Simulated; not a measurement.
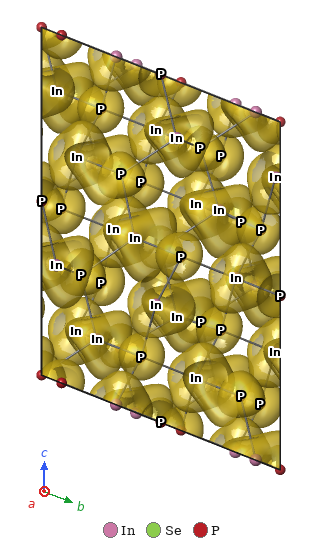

*Se on a phosphorus site in InP (48-site supercell, charge +1 at the neutral defect's positions). Change of density from the neutral defect, for each electron removed, positive where density is lost: yellow surfaces at +0.0015, none at −0.0015 1/Å³, in the supercell (defect at the centre) seen along the a axis (the regions close to the nuclei are left out). Cores are masked to 0.9 Å (In), 0.8 Å (Se) and 0.8 Å (P).*

Host space group P6_3mc; k mesh 1×1×1 (Γ alone, too coarse to place levels well against the band edges), Gaussian smearing of 0.05 eV; spin-polarised; the charge is compensated by a uniform background, with no correction for the cell's size. The host cell comes from a database of computed structures, not from a measurement. The defect started at one place with small seeded moments; other sites and spin states weren't tried.

Level of theory: DFT PBE, scalar-relativistic, plane waves, PAW.

Core electrons are frozen (PAW), so the fields are smoothed inside the atomic spheres.

Question: Where does the charge come from or go?

Answer: The map is the change of the whole density, so it holds the host's screening as well as the carrier: under 10 % of it stands above the even share that like atoms far from the site hold, and about 10 % lies on the five atoms within 2.8 Å of the site, out of 48.
Shares are sums over atomic cells sized by the Bader volumes.
Neither charge state keeps a moment in this calculation; in the one with an odd electron count both spins share partly filled bands, which isn't shown to be the ground state.
The neutral cell has no gap at its Fermi level: its highest electrons sit in a partly filled band, so moments needn't be whole; PBE's narrow gaps, its spreading of carriers and the small cell can add to this.

Run times: 2.6 min (charged defect), 7.4 s (perfect supercell) and 2.6 min (neutral defect), on 8 threads of AMD EPYC 7R43 64-Core Processor (Zen 3) (shared host).
